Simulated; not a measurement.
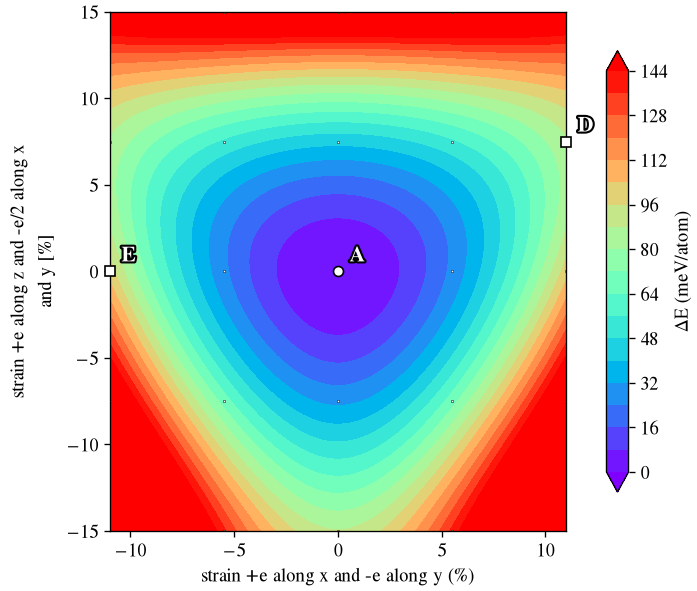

Ni (Fm-3m, No. 225; 1 atom in the cell). The energy is mapped over two homogeneous strains (x, y and z along the cube axes). First axis: strain +e along x and -e along y. Second axis: strain +e along z and -e/2 along x and y. Nothing is relaxed (symmetry fixes all fractional coordinates). The grid has 5 × 5 points; 15 points were computed and 10 follow by symmetry. Points are written as (first, second). Energies: meV/atom, counted from the lowest grid point. The electronic state followed may not be the lowest one. Method: DFT LDA, scalar-relativistic, plane waves, PAW. Settings: cutoff 520 eV, k-mesh 22×22×22, gaussian smearing 0.15 eV, spin-polarised.

In the figure: filled contours, dots at the grid points, one colour for all values above the top of the scale, lettered points. Between grid points the surface is interpolated.

**Which space group has the cell at each letter?**

A: Fm-3m; D: Fmmm; E: Fmmm.

**Rank the lettered points by energy, lowest first.**

A (0 meV/atom), D (87 meV/atom), E (100 meV/atom).

PAW datasets: the set soft_1.

Cost: the run behind this took 13 min on one thread of Intel Xeon Platinum 8259CL (Skylake/Cascade Lake). Command: `dft run input.yaml --threads 1 --pin off --max-ram 2048MiB --backend cpu --events-out ev --progress --plain --runs-dir out`. The host was shared, so the time is rough. The program was a development build.
